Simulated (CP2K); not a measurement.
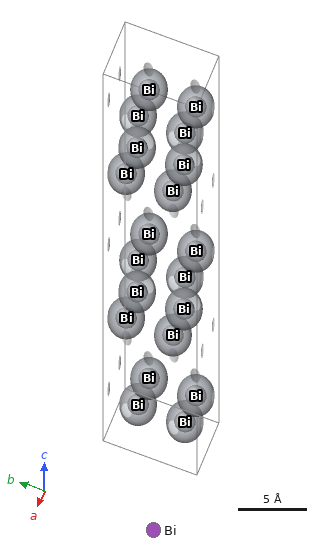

Figure. Bi (slab). Isosurface of the electron localisation function at 0.7 (grey), seen at an oblique angle. Only the valence region is drawn (cores and ρ < 0.01 e/Å³ removed).

The calculation used CP2K 2026.2, Kohn-Sham DFT of a periodic cell, PBE, GTH-PBE with SR-DZVP basis.

Core electrons are replaced by pseudopotentials, and the valence fields are smoothed inside the atomic spheres.

Input file:

```
&GLOBAL
  PROJECT bi_workfunction
  RUN_TYPE ENERGY_FORCE
  PRINT_LEVEL LOW
&END GLOBAL
&FORCE_EVAL
  METHOD QS
  &DFT
    BASIS_SET_FILE_NAME BASIS_MOLOPT
    POTENTIAL_FILE_NAME GTH_POTENTIALS
    &MGRID
      CUTOFF 450
      REL_CUTOFF 60
      NGRIDS 5
    &END MGRID
    &QS
      METHOD GPW
      EPS_DEFAULT 1.0E-9
    &END QS
    &KPOINTS
      SCHEME MONKHORST-PACK 5 5 1
      GAMMA_CENTERED T
      SYMMETRY T
      SYMMETRY_BACKEND SPGLIB
    &END KPOINTS
    &SCF
      SCF_GUESS ATOMIC
      EPS_SCF 1.0E-6
      MAX_SCF 100
      ADDED_MOS 16
      CHOLESKY OFF
      EPS_EIGVAL 1.0E-7
      &DIAGONALIZATION ON
        ALGORITHM STANDARD
      &END DIAGONALIZATION
      &MIXING ON
        METHOD BROYDEN_MIXING
        ALPHA 0.2
        BETA 1.5
        NBUFFER 8
      &END MIXING
      &SMEAR ON
        METHOD FERMI_DIRAC
        ELECTRONIC_TEMPERATURE [K] 580.226
      &END SMEAR
    &END SCF
    &XC
      &XC_FUNCTIONAL
        &GGA_X_PBE
        &END GGA_X_PBE
        &GGA_C_PBE
        &END GGA_C_PBE
      &END XC_FUNCTIONAL
    &END XC
    &PRINT
      &KPOINTS ON
      &END KPOINTS
      &MULLIKEN ON
      &END MULLIKEN
      &MO ON
        ENERGIES T
        OCCUPATION_NUMBERS T
        &EACH
          QS_SCF 0
        &END EACH
        ADD_LAST NUMERIC
      &END MO
      &E_DENSITY_CUBE ON
        STRIDE 1
      &END E_DENSITY_CUBE
      &V_HARTREE_CUBE ON
        STRIDE 1
      &END V_HARTREE_CUBE
      &ELF_CUBE ON
        STRIDE 1
      &END ELF_CUBE
    &END PRINT
  &END DFT
  &SUBSYS
    &CELL
      A 4.5390002997 0.0000000000 0.0000000000
      B -2.2695001498 3.9308895674 0.0000000000
      C 0.0000000000 0.0000000000 38.6580000000
      PERIODIC XYZ
    &END CELL
    &COORD
      Bi  2.2695001499 1.3102965227 7.5000000000
      Bi  0.0000000000 2.6205930447 13.4145000000
      Bi  2.2695001499 1.3102965227 19.3290000000
      Bi  0.0000000000 2.6205930447 25.2435000000
      Bi  2.2695001499 1.3102965227 31.1580000000
    &END COORD
    &KIND Bi
      BASIS_SET DZVP-MOLOPT-SR-GTH-q5
      POTENTIAL GTH-PBE-q5
    &END KIND
    &PRINT
      &ATOMIC_COORDINATES ON
      &END ATOMIC_COORDINATES
      &CELL ON
      &END CELL
    &END PRINT
  &END SUBSYS
  &PRINT
    &FORCES ON
    &END FORCES
  &END PRINT
&END FORCE_EVAL
```

Command:

```sh
OMP_NUM_THREADS=1 mpirun -n 4 cp2k.psmp -i bi_workfunction.inp -o bi_workfunction.out
```

Q: Describe the localisation domains.

A: At this value the surface marks out five regions wrapped around Bi (the valence shell of each), counted in one cell of 5 atoms. Counts are for one cell; the picture repeats the cell along the surface.

Values along some short contacts:
Bi–Bi (4.54 Å): the ELF is about 0.15 at the midpoint: no localised pair shows between them.

Timing: the CP2K run behind this took 52 s of wall time on 4 MPI ranks of Intel Xeon Platinum 8488C (Sapphire Rapids). The host was shared with other jobs, which can slow a run.
